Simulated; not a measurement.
AlCu₃

```xyz
4
Lattice="3.6418 0.0000 0.0000 0.0000 3.6418 0.0000 0.0000 0.0000 3.6418" Properties=species:S:1:pos:R:3 pbc="T T T"
Al    0.0000    0.0000    0.0000
Cu    1.8209    1.8209    0.0000
Cu    1.8209    0.0000    1.7009
Cu    0.0000    1.8209    1.9409
```

Space group P-4m2; a cell that goes back to a database of computed crystals (as listed there, or changed since), not necessarily the ambient phase; not relaxed (largest force 0.8 eV/Å); computed without spin polarisation.

Level of theory: DFT r2SCAN, scalar-relativistic, plane waves, PAW.

**What will maps of the valence pseudo-density and electron localisation function show?**

Al–Cu (2.49 Å): the density is about 0.3 e/Å³ at the midpoint; the ELF is about 0.45 at the midpoint.
Cu–Cu (2.49 Å): ρ at the midpoint is about 0.31 e/Å³; the ELF is about 0.25 at the midpoint: no localised pair shows between them.
Al–Cu (2.58 Å): the density is about 0.26 e/Å³ at the midpoint; the ELF is about 0.40 at the midpoint.
Cu–Cu (2.59 Å): ρ is about 0.27 e/Å³ halfway; the ELF is about 0.25 at the midpoint; no shared electron pair shows on this line.

**Metal or insulator at this level of theory?**

It is gapless in this calculation (a metal or semimetal).

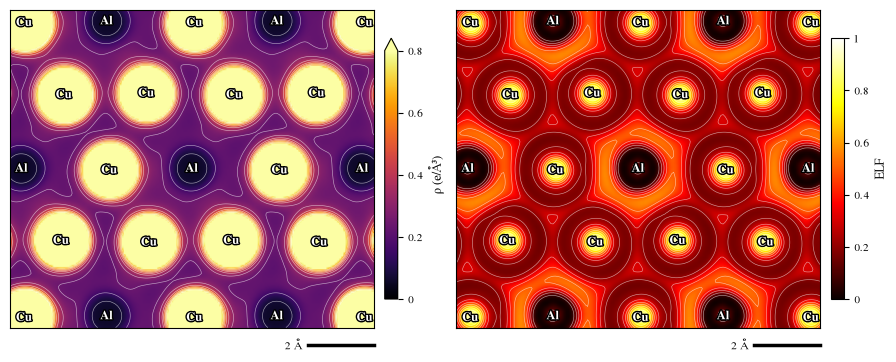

Computed valence pseudo-density and electron localisation function on the (111) plane of the conventional cell, in this order. 

In a PAW calculation such maps are meaningful between the atoms, not at the nuclei.

The r2SCAN single point behind this (4 atoms in its input) needed 44 s on 2 threads of virtual AMD Turin (Zen 5), with a peak memory of 0.77 GiB. Launch command: `dft run input.yaml --threads 2 --pin off --max-ram 5120MiB --backend cpu --events-out ev --progress --plain --runs-dir out`. The host was shared, so the time is rough. The program was a development build.
